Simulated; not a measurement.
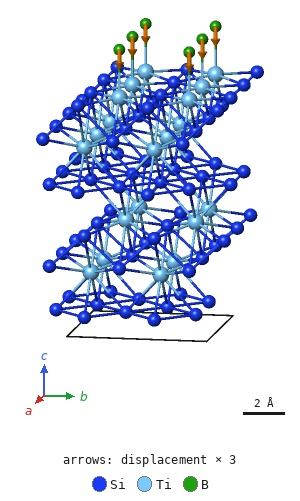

A constrained relaxation of a slab of composition Ti4Si8B (cut from the Cmcm phase). The starting structure is drawn; orange arrows show the displacements, 3 times their true length.

The picture is a ball-and-stick view of the 2 × 2 repeat of the cell, outlined in the plane, without the vacuum, seen slightly off an axis.

Case: B put at a top Ti site. The slab is the (0 1 0) face of TiSi2 with B on it. 6 atoms are held fixed.

All numbers below come from an electronic-structure code, DFT PBEsol, scalar-relativistic, plane waves, PAW.

The input:
```yaml
crystal:
  lattice:
    - [3.5170496026, 0.0, 0.0]
    - [0.0, 3.5556151827, 0.0]
    - [0.0, 0.0, 30.3828910781]
  atoms:
    - { symbol: Si, position: [0.0, 0.25, 0.2797627118] }
    - { symbol: Si, position: [0.5, 0.75, 0.2800089121] }
    - { symbol: Ti, position: [0.5, 0.25, 0.3446952115] }
    - { symbol: Si, position: [0.0, 0.75, 0.3633653497] }
    - { symbol: Si, position: [0.0, 0.25, 0.4160734519] }
    - { symbol: Ti, position: [0.5, 0.75, 0.4347435901] }
    - { symbol: Si, position: [0.5, 0.25, 0.4998654146] }
    - { symbol: Si, position: [0.0, 0.75, 0.5003448697] }
    - { symbol: Ti, position: [0.0, 0.25, 0.5645982396] }
    - { symbol: Si, position: [0.5, 0.75, 0.5867983894] }
    - { symbol: Si, position: [0.5, 0.25, 0.6449272875] }
    - { symbol: Ti, position: [0.0, 0.75, 0.6497818461] }
    - { symbol: B, position: [0.0, 0.75, 0.730090201] }
basis:
  ecutwfc: 420
kpoints:
  mp_grid: { grid: [8, 8, 1] }
hamiltonian:
  xc: pbesol
scf:
  occupations: { method: gaussian, width: 0.1 }
output:
  forces: true
  eigenvalues: true
  write_density: true
  write_potential: true
  elf: true
  volumetric_format: npy
relax:
  adjacent_minimum: "off"
  f_tol: 0.03
  max_steps: 70
  constraints: [{ sites: [0, 1, 2, 3, 4, 5] }]
efield:
  axis: 3
  dipole_correction: true
  ramp_width: 0.04
```

Command:
```bash
dft run input.yaml --threads 1 --pin off --max-ram 2560MiB --backend cpu --events-out ev --progress --plain --runs-dir out
```

> Which element moves most?

Boron: up to 0.36 Å, against 0.03 Å for silicon.

> Describe the change and its energy.

The energy falls by 0.362 eV per cell of the calculation in 4 geometry steps. Largest force component left free by the constraints: 1.6 eV/Å at the start, 0.013 eV/Å at the end. The atom that moves furthest is B13 (0.36 Å along the normal (−c)). By element the largest moves are B 0.36 Å, Si 0.03 Å, Ti 0.01 Å. The cell doesn't change. Among the contacts that change: Ti12–B13 2.440 → 2.080 Å, Ti9–Si11 3.008 → 2.993 Å, Si10–Ti12 2.599 → 2.612 Å, Ti9–Ti12 3.140 → 3.147 Å. The run took 4.8 min on 1 thread of Intel(R) Xeon(R) Platinum 8375C CPU @ 2.90GHz (Ice Lake), on a shared host, peak memory 0.81 GiB.

Limits of the set-up: the periodic images lie only 3.5 Å apart, so the values are limited by the cell's size.
